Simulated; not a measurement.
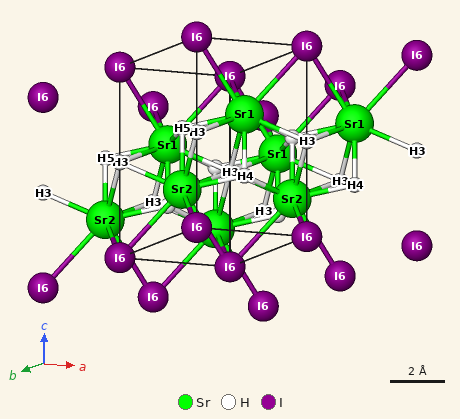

The starting point is crystalline Sr2H3I (built on the database structure type) at its r2SCAN-relaxed geometry. The picture is a ball-and-stick view of the cell of the calculation, repeated 2 × 2 × 1 with one cell outlined, seen from a free direction.

Level of theory: DFT, r2SCAN, plane waves, PAW. (plane-wave cutoff 500 eV; k-point mesh 12 × 12 × 4; occupations fixed; no spin polarisation)

The variant: The cell is strained by −3.7 % along a and none across it (volume −3.7 %). The atoms were relaxed with r2SCAN under that strain, and this is a single point on that geometry.

Input
```yaml
crystal:
  lattice:
    - [4.0796031156, 0.0, 0.0]
    - [-2.0398015578, 3.6687849797, 0.0]
    - [0.0, 0.0, 7.6738261686]
  atoms:
    - { symbol: Sr, position: [0.6621146142, 0.3242292285, 0.6786741272] }
    - { symbol: Sr, position: [0.3378853858, 0.6757707715, 0.3213258728] }
    - { symbol: H, position: [0.0, 0.0, 0.5] }
    - { symbol: H, position: [0.6680001633, 0.3360003265, 0.3566673616] }
    - { symbol: H, position: [0.3319998367, 0.6639996735, 0.6433326384] }
    - { symbol: I, position: [0.0, 0.0, 0.0] }
kpoints:
  mp_grid: { grid: [12, 12, 4] }
  band_path:
    path:
      - [0.0, 0.0, 0.0]
      - [0.5, 0.0, 0.0]
      - [0.3333333333, 0.3333333333, 0.0]
      - [0.0, 0.0, 0.5]
      - [0.5, 0.0, 0.5]
      - [0.3333333333, 0.3333333333, 0.5]
      - [0.351562, -0.177083, -0.5]
    npoints: 1
hamiltonian:
  xc: r2scan
scf:
  occupations: { method: fixed }
  n_extra_bands: 5
output:
  forces: true
  stress: true
  eigenvalues: true
  write_density: true
  write_potential: true
  elf: true
  volumetric_format: npy
```

Launched with:
```bash
dft run input.yaml --threads 4 --pin off --max-ram 4608MiB --backend cpu --events-out ev --progress --plain --runs-dir out
```

Predict the response.

Answer. Among the bonded contacts that change: H–Sr 2.803 → 2.731 to 2.833 Å, I–Sr 3.474 → 3.414 to 3.497 Å, H–Sr 2.463 → 2.406 to 2.471 Å. The space group (tolerance 0.01 Å) goes from P-3m1 (No. 164) to C2/m (No. 12). Energy change: +6.5 meV per atom. The pressure goes from 0.0 to 1.5 GPa. The principal stresses (compression positive) are 2.9 GPa along a, 1.3 GPa roughly along [1 3 −1], 0.4 GPa roughly along [1 3 2]. The forces stay under 0.01 eV/Å. The band gap: 2.65 eV before, 2.57 eV after.

The changed structure in the same view:

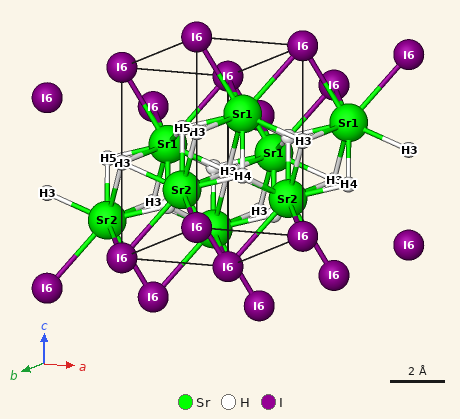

Cost: of two timed runs behind this (r2SCAN single point; inputs of 6 atoms), the shorter took 10 s of wall time and the longer 25 s, on 4 threads of Arm Neoverse V1. The hosts were shared with other jobs. The program was a development build.
